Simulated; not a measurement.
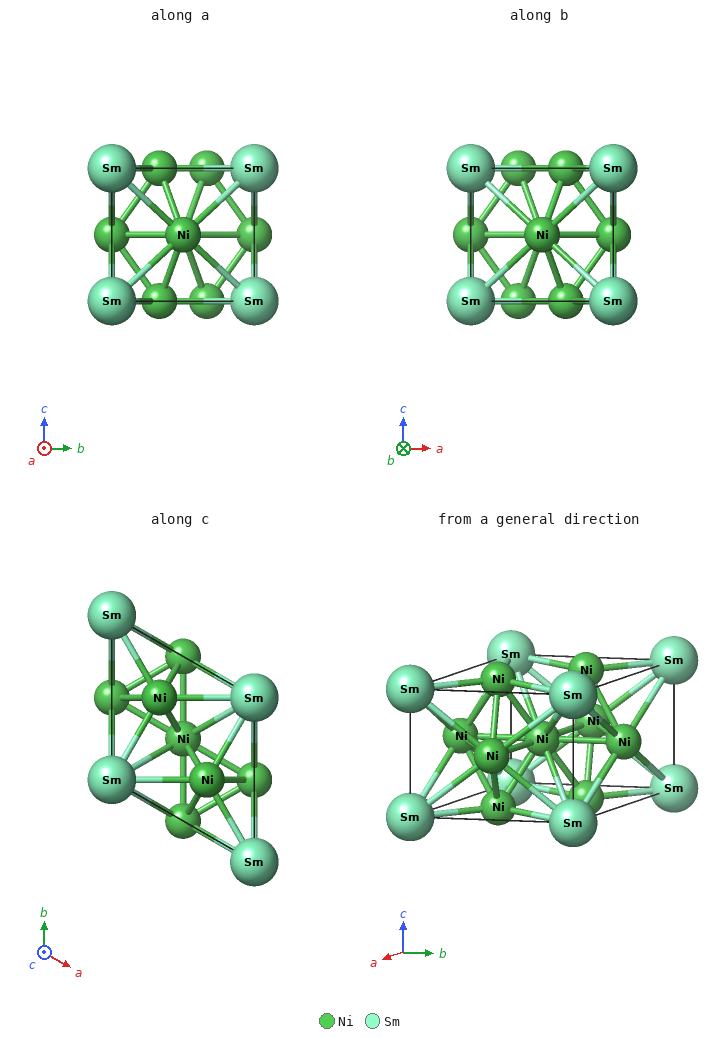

The figure gives a ball-and-stick picture of the atoms, viewed along the a axis, along the b axis, along the c axis and from a general direction. The conventional unit cell is outlined; an atom on or near a face, edge or corner is repeated at each equivalent position.

Which compound is drawn?

SmNi₅. The cell holds 1 Sm, 5 Ni, counting shared atoms by their share.

What kind of lattice is this?

Primitive hexagonal.

Which space group does it belong to?

P6/mmm (No. 191), with Ni on 2c, Sm on 1a and Ni on 3g.

Which textbook structure type do you recognise?

CaCu₅ type.

What extended units do the bonds make?

The bonds build a three-dimensional framework.

The structure comes from a structure as deposited in the Crystallography Open Database, scaled to 103.5 % of the listed volume. The atoms were relaxed in a fixed cell with DFT, PAW plane waves, PBE+U.

The run behind this (6 atoms in its input) took 14 min of wall time on 2 threads of Arm Neoverse V1. Command: `dft run input.yaml --threads 2 --pin off --max-ram 4096MiB --backend cpu --events-out ev --progress --plain --runs-dir out`. The host was shared with other jobs. The program was a development build.
